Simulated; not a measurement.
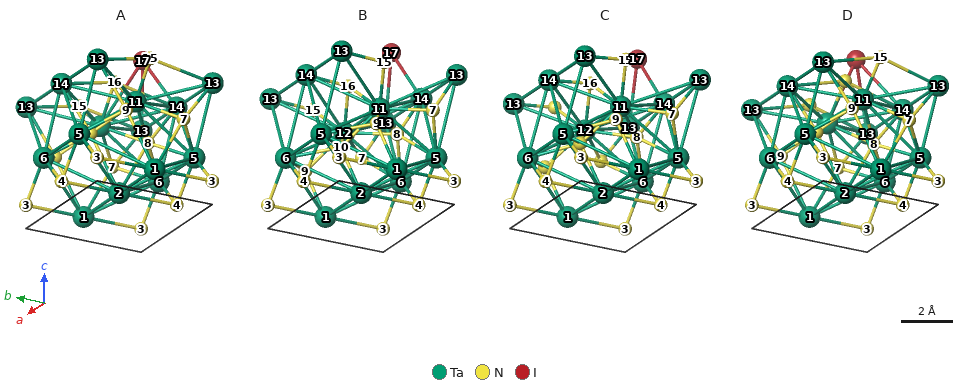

4 geometries from one constrained relaxation of a slab of composition Ta8IN8 (cut from the P6/mmm phase), in shuffled order. The picture is a ball-and-stick view of the cell of the calculation, outlined in the plane, without the vacuum, seen from a free direction.

Case: I put at a hollow N-Ta site. The slab is the (1 0 0) face of TaN with I on it. 6 atoms are held fixed.

The calculation used an electronic-structure code, DFT PBE+D3(BJ), scalar-relativistic, plane waves, PAW. (plane-wave cutoff 420 eV; k-point mesh 5 × 6 × 1; occupations gaussian; smearing width 0.1 eV; no spin polarisation; dipole correction; atoms relaxed in a fixed cell; force threshold 0.03 eV/Å; at most 70 steps)

**Put them in the order of the run, from the start to the converged end.**

D, A, C, B. They are steps 0, 3, 6, 11, at +6.731 eV per cell of the calculation, +4.748 eV per cell of the calculation, +1.143 eV per cell of the calculation relative to the last. Over 11 geometry steps the energy falls by 6.731 eV per cell of the calculation. Largest force component left free by the constraints: 3 eV/Å at the start, 0.023 eV/Å at the end. I17 moves most: 0.99 Å at 62° to the normal (+c side). By element the largest moves are I 0.99 Å, N 0.69 Å, Ta 0.51 Å. The cell stays as it was. Among the contacts that change: N15–I17 2.577 → 3.971 Å, Ta12–I17 3.251 → 4.389 Å, N10–Ta14 2.164 → 3.195 Å, Ta13–N15 2.704 → 1.917 Å. Near contacts open, among them: N10–Ta14 (2.16 → 3.20 Å), N9–Ta13 (2.16 → 3.20 Å). Among the angles between lasting bonds that change: Ta12–N16–Ta14 79.8° → 109.8°, Ta11–N16–Ta14 79.8° → 108.6°, Ta5–N9–Ta12 172.9° → 146.5°. The run took 16 min on 2 threads of Intel(R) Xeon(R) Processor @ 2.50GHz (Skylake/Cascade Lake) (shared host), peak memory 1.5 GiB.

Limits of the set-up: the cell has an odd number of electrons but was run without spin polarisation; the periodic images lie only 5.2 Å apart, so the values are limited by the cell's size.
